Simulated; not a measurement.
Ga$_{24}$CuN$_{24}$ (cell with a defect)

The calculation's input:

```
crystal:
  lattice:
    - [-3.218370816, 5.5743817707, -5.2431684095]
    - [6.4367416318, 1.0e-10, -5.2431684095]
    - [-3.2183708159, -5.5743817708, -5.2431684095]
  atoms:
    - { symbol: Ga, position: [0.000288379, 0.1669550456, 0.3336217123] }
    - { symbol: Ga, position: [0.6669550456, 0.3336217123, 0.500288379] }
    - { symbol: Ga, position: [0.3336217123, 0.000288379, 0.1669550456] }
    - { symbol: Ga, position: [0.1669550456, 0.8336217123, 0.500288379] }
    - { symbol: Ga, position: [0.8336217123, 0.500288379, 0.1669550456] }
    - { symbol: Ga, position: [0.500288379, 0.6669550456, 0.3336217123] }
    - { symbol: Ga, position: [0.1669550456, 0.3336217123, 0.000288379] }
    - { symbol: Ga, position: [0.8336217123, 0.000288379, 0.6669550456] }
    - { symbol: Ga, position: [0.500288379, 0.1669550456, 0.8336217123] }
    - { symbol: Ga, position: [0.000288379, 0.6669550456, 0.8336217123] }
    - { symbol: Ga, position: [0.6669550456, 0.8336217123, 0.000288379] }
    - { symbol: Ga, position: [0.3336217123, 0.500288379, 0.6669550456] }
    - { symbol: Ga, position: [0.000288379, 0.8336217123, 0.1669550456] }
    - { symbol: Ga, position: [0.6669550456, 0.000288379, 0.3336217123] }
    - { symbol: Ga, position: [0.3336217123, 0.6669550456, 0.000288379] }
    - { symbol: Ga, position: [0.1669550456, 0.500288379, 0.3336217123] }
    - { symbol: Ga, position: [0.8336217123, 0.1669550456, 0.000288379] }
    - { symbol: Ga, position: [0.500288379, 0.3336217123, 0.1669550456] }
    - { symbol: Ga, position: [0.1669550456, 0.000288379, 0.8336217123] }
    - { symbol: Ga, position: [0.8336217123, 0.6669550456, 0.500288379] }
    - { symbol: Ga, position: [0.500288379, 0.8336217123, 0.6669550456] }
    - { symbol: Ga, position: [0.000288379, 0.3336217123, 0.6669550456] }
    - { symbol: Ga, position: [0.6669550456, 0.500288379, 0.8336217123] }
    - { symbol: Ga, position: [0.3336217123, 0.1669550456, 0.500288379] }
    - { symbol: "N", position: [0.874711621, 0.0413782877, 0.2080449544] }
    - { symbol: "N", position: [0.5413782877, 0.2080449544, 0.374711621] }
    - { symbol: "N", position: [0.2080449544, 0.874711621, 0.0413782877] }
    - { symbol: "N", position: [0.0413782877, 0.7080449544, 0.374711621] }
    - { symbol: "N", position: [0.7080449544, 0.374711621, 0.0413782877] }
    - { symbol: "N", position: [0.374711621, 0.5413782877, 0.2080449544] }
    - { symbol: "N", position: [0.0413782877, 0.2080449544, 0.874711621] }
    - { symbol: "N", position: [0.7080449544, 0.874711621, 0.5413782877] }
    - { symbol: "N", position: [0.374711621, 0.0413782877, 0.7080449544] }
    - { symbol: "N", position: [0.874711621, 0.5413782877, 0.7080449544] }
    - { symbol: "N", position: [0.5413782877, 0.7080449544, 0.874711621] }
    - { symbol: "N", position: [0.2080449544, 0.374711621, 0.5413782877] }
    - { symbol: "N", position: [0.2080449544, 0.0413782877, 0.374711621] }
    - { symbol: "N", position: [0.874711621, 0.2080449544, 0.5413782877] }
    - { symbol: "N", position: [0.5413782877, 0.874711621, 0.2080449544] }
    - { symbol: "N", position: [0.374711621, 0.7080449544, 0.5413782877] }
    - { symbol: "N", position: [0.0413782877, 0.374711621, 0.2080449544] }
    - { symbol: "N", position: [0.7080449544, 0.5413782877, 0.374711621] }
    - { symbol: "N", position: [0.374711621, 0.2080449544, 0.0413782877] }
    - { symbol: "N", position: [0.0413782877, 0.874711621, 0.7080449544] }
    - { symbol: "N", position: [0.7080449544, 0.0413782877, 0.874711621] }
    - { symbol: "N", position: [0.2080449544, 0.5413782877, 0.874711621] }
    - { symbol: "N", position: [0.874711621, 0.7080449544, 0.0413782877] }
    - { symbol: "N", position: [0.5413782877, 0.374711621, 0.7080449544] }
    - { symbol: Cu, position: [0.9444444444, 0.9444444444, 0.9444444444], spin: 2.0 }
  host:
    lattice:
      - [3.2183708159, 0.0, 0.0]
      - [-1.609185408, 2.7871908854, 0.0]
      - [0.0, 0.0, 5.2431684095]
    atoms:
      - { symbol: Ga, position: [0.6666666667, 0.3333333333, 0.4991348631] }
      - { symbol: Ga, position: [0.3333333333, 0.6666666667, 0.9991348631] }
      - { symbol: "N", position: [0.6666666667, 0.3333333333, 0.8758651369] }
      - { symbol: "N", position: [0.3333333333, 0.6666666667, 0.3758651369] }
basis:
  ecutwfc: 420
  xc_grid: 2
kpoints:
  mp_grid: { grid: [2, 2, 2], shift: [0.5, 0.5, 0.5] }
hamiltonian:
  xc: pbe
scf:
  occupations: { method: gaussian, width: 0.01 }
output:
  forces: true
  stress: false
  eigenvalues: true
  populations: true
  charged_corrections:
    defect_position: [0.94444444, 0.94444444, 0.94444444]
    epsilon: [[10.4928, 0.0, 0.0], [0.0, 10.4928, 0.0], [0.0, 0.0, 11.6882]]
  write_density: true
  write_potential: true
  elf: true
  volumetric_format: npy
magnetization:
  spin_polarized: true
relax:
  adjacent_minimum: "off"
  f_tol: 0.025
  max_steps: 45
```

Launched as:

```sh
dft run input.yaml --threads 4 --pin off --max-ram 6144MiB --backend cpu --events-out ev --progress --plain --runs-dir out
```

The fields are those of the relaxed geometry.

Spin-polarised.

All numbers below come from DFT PBE, scalar-relativistic, plane waves, PAW.

In a PAW calculation such maps are meaningful between the atoms, not at the nuclei.

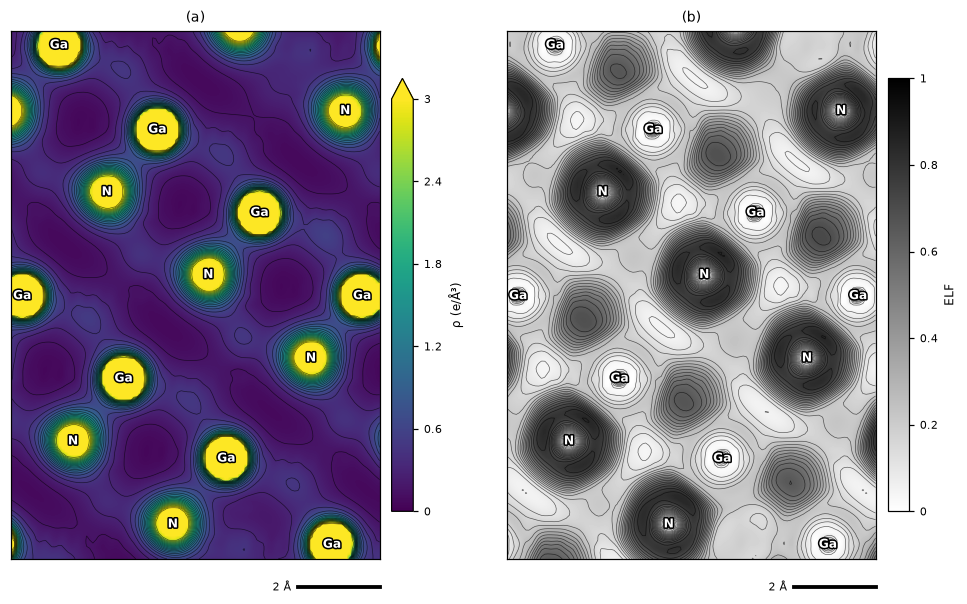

Figure 1. (a) valence charge density (pseudo); (b) ELF on the (11̄0) plane of the calculation cell.

What does the map show?

Atoms in the plane: Ga and N. Atoms just off the plane (Ga, 0.9 Å away and N, 0.9 Å away) can leave unmarked features too. Ga–N (1.97 Å): ρ at the midpoint is about 0.72 e/Å³; the ELF peaks at about 0.85 in the valence shell of N, 0.7 Å from its nucleus, and is about 0.45 at the midpoint. Ga–N (2.07 Å): ρ is about 0.59 e/Å³ halfway; the ELF peaks at about 0.85 in the valence shell of N, 0.7 Å from its nucleus, and is about 0.40 at the midpoint. Between the atoms the lowest density in this plane is 0.05 e/Å³.

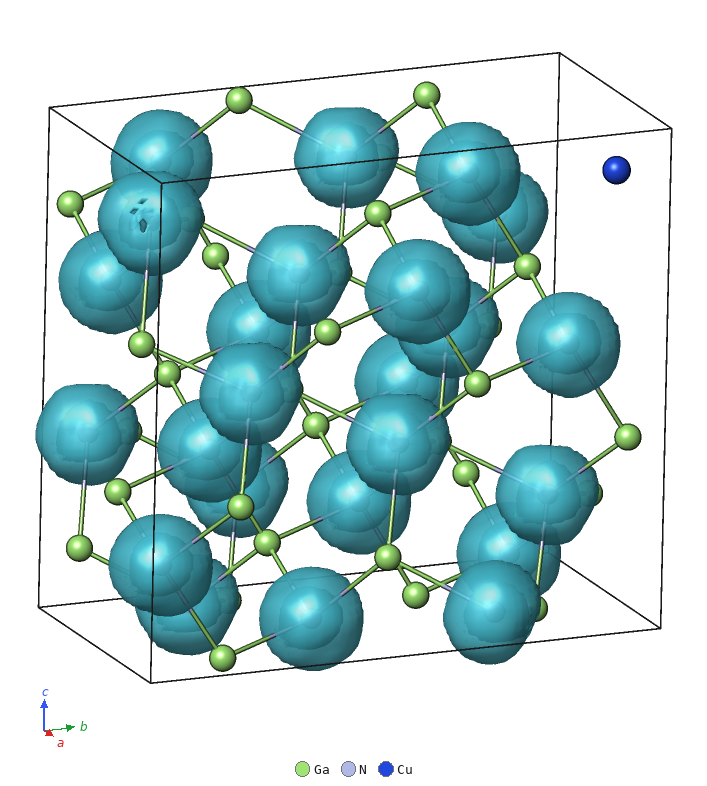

Figure 2. Isosurface of the ELF at 0.75 (cyan), seen slightly off an axis. Core shells and regions of very low density are left out. Sticks mark near contacts.

Where are the electrons localised?

At this value the surface marks out 24 regions wrapped around N (the valence shell of each), counted in one cell of 49 atoms. Any copies at cell faces, edges or corners count once. Along the contacts the grid gives the following. Ga–N (1.92 Å): the ELF peaks at about 0.85 in the valence shell of N, 0.6 Å from its nucleus, and is about 0.50 at the midpoint. Cu–N (2.02 Å): the ELF peaks at about 0.75 in the valence shell of N, 0.6 Å from its nucleus, and is about 0.20 at the midpoint.

Does the calculation make it a metal, or give it a gap?

It has no gap at the Fermi level in this calculation.

Timing: a run of the PBE relaxation behind this (49 atoms in its input) took 92 s on 4 threads of AMD EPYC 9R45 (Zen 5), with a peak memory of 3.3 GiB. The machine was shared, so the time is rough. The program was a development build.
